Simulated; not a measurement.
A structure file:

```yaml
crystal:
  lattice:
    - [3.06010, 0.00000, 0.00000]
    - [-1.53005, 2.65013, 0.00000]
    - [0.00000, 0.00000, 4.86568]
  atoms:
    - { symbol: Ta, position: [0.33333, 0.66667, 0.25469] }
    - { symbol: Ta, position: [0.66667, 0.33333, 0.74531] }
    - { symbol: C, position: [0.00000, 0.00000, 0.00000] }
```

> What would you see if this were drawn?

Its composition is Ta$_{2}$C. Its lattice is primitive hexagonal, its space group P-3m1 (No. 164). Counting shared atoms by their share gives 2 Ta, 1 C, or 3 atoms. The neighbours of Ta are twelve Ta and three C (2.97 to 3.06 Å to Ta, 2.16 Å to C). The C atoms are each bonded to six Ta in an octahedral arrangement at 2.16 Å. The bonds build a three-dimensional framework.

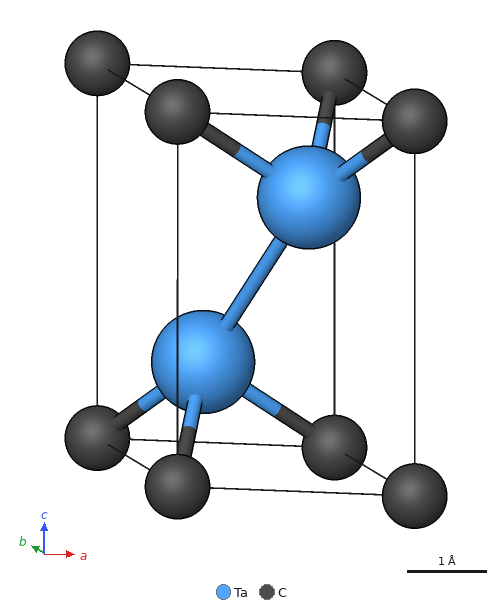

We look at a ball-and-stick model of the crystal slightly off an axis. The frame is the conventional unit cell; atoms at its boundary are shown with their periodic copies. Colours: tantalum blue, carbon dark grey.

The structure was taken from a measured structure from the Crystallography Open Database. It was relaxed with DFT PBEsol, scalar-relativistic, plane waves, PAW under a constraint or pressure on the cell, so some stress remains.

At this level of theory the cell isn't at rest (compressed, at 10 GPa), so its distances can differ from those at equilibrium, the more so the softer the solid.

Run time: the PBEsol cell relaxation behind this (3 atoms in its input) took 2.7 min on one thread of AMD EPYC 7R43 (Zen 3), with a peak memory of 0.52 GiB. Launch command: `dft run input.yaml --threads 1 --pin off --max-ram 3072MiB --backend cpu --events-out ev --progress --plain --runs-dir out`. The host was shared, so the time is rough. The program was a development build.
